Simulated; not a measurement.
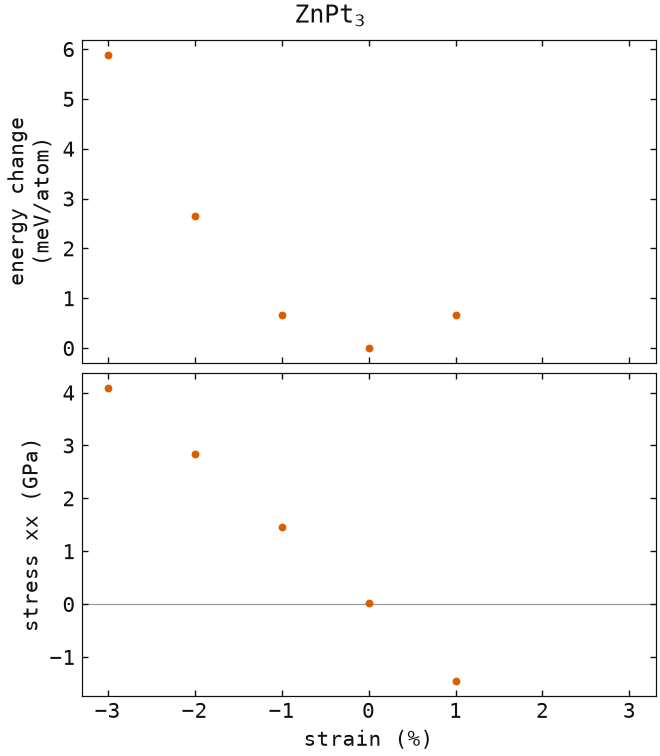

Plotted: energy change and stress xx against strain for ZnPt₃, space group Pm-3m (No. 221).

Structure:
```xyz
4
Lattice="3.8747 0.0000 0.0000 0.0000 3.8747 0.0000 0.0000 0.0000 3.8747" Properties=species:S:1:pos:R:3 pbc="T T T"
Zn    0.0000    0.0000    0.0000
Pt    0.0000    1.9373    1.9373
Pt    1.9373    0.0000    1.9373
Pt    1.9373    1.9373    0.0000
```

Computed with an electronic-structure code: energy, stress and cell of a relaxed crystal along a series of strains, atoms and what the cell freedom names relaxed within the symmetry; stress is positive in compression; plane waves with PAW datasets, Γ-centred k mesh; energies extrapolated to zero smearing. Level: PBEsol, no spin polarisation.

```tsv
setting	value
wave cutoff	420 eV
k mesh	14×14×14
occupations	Gaussian
smearing width	0.1 eV
strain kind	uniaxial along a
cell freedom	lengths b and c free, angles held
```

The points at strain 2 % and 3 % are left out of the plot. What values does the calculation give there?

| strain (%) | energy change (meV/atom) | stress xx (GPa) |
| --- | --- | --- |
| 2 | 2.59 | −2.94 |
| 3 | 5.83 | −4.49 |

Wall times with 4 atoms in the input: PBEsol single point, 13 s on one thread of Arm Neoverse V1; PBEsol cell relaxation (6 runs), 2 to 2.6 min each on one thread of Arm Neoverse V2. Each time covers all that its run computed. The hosts were shared, so the times are rough. The program was a development build.
